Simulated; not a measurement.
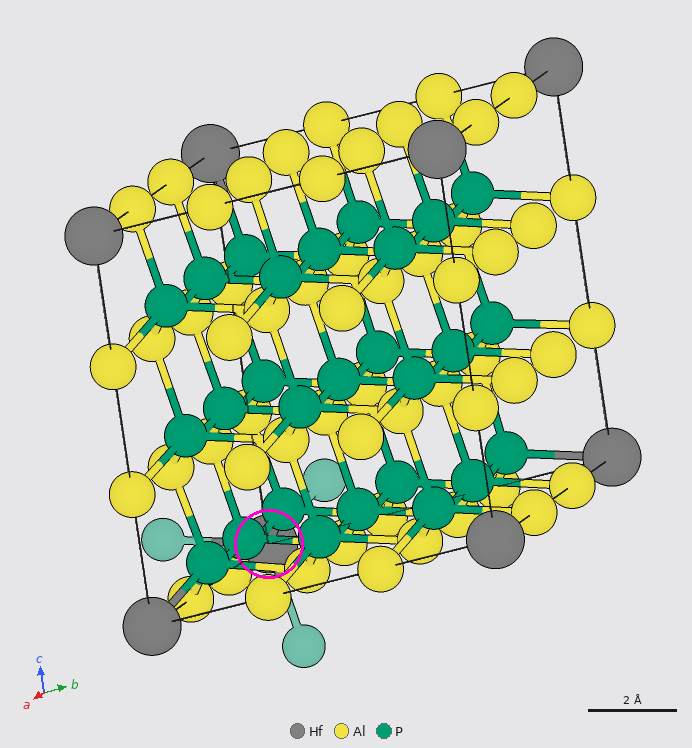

View slightly off an axis, drawn as a ball-and-stick model. One simulation cell is framed, with atoms on its boundary repeated. The neighbours of the ringed atom that lie outside the box are added in fainter colours.

Bonds shown: Al–P up to 2.96 Å, Hf–P up to 3.67 Å (cut-off distances).

The composition is HfAl₂₆P₂₇.

**What does the coordination shell of Al look like?**

Each Al has four P in a tetrahedral arrangement at about 2.3 Å.

**What kind of network do the bonds form?**

The bonds build a three-dimensional framework.

The initial geometry was a structure as deposited in the Crystallography Open Database, repeated into a supercell with a point defect put in. The atoms were relaxed in a fixed cell with DFT, PBE, plane-wave PAW, scalar-relativistic.

Run time: the run behind this (54 atoms in its input) needed 1.8 min of wall time on 4 threads of Arm Neoverse V2, with a peak memory of 4.2 GiB. The host was shared, and the program was a development build.
